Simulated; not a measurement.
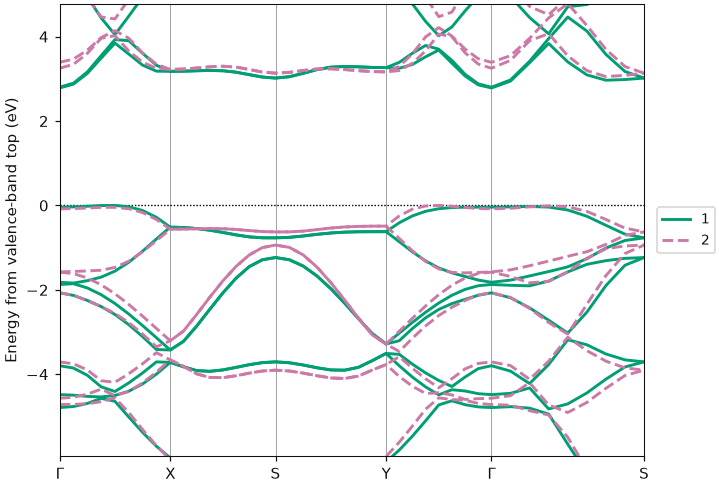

Band structures of SnO (slab), 4 atoms in the cell, in two conditions, on a common k axis. Each is counted from its own valence-band top. Level of theory: DFT PBE+D3(BJ), scalar-relativistic, plane waves, PAW, no spin polarisation.

Question: Which set of bands belongs to which condition: −2 % strain along y or +5 % strain along y?

Answer: 1: +5 % strain along y; 2: −2 % strain along y. With +5 % strain along y the gap along the path is 2.78 eV, nearly direct; with −2 % strain along y the gap along the path is 3.05 eV, indirect.

Run times: of two timed runs behind this (PBE+D3(BJ) relaxation), the shorter took 12 s of wall time and the longer 14 s, on 2 threads of AMD EPYC 9R45 (Zen 5). Shared hosts; development build.
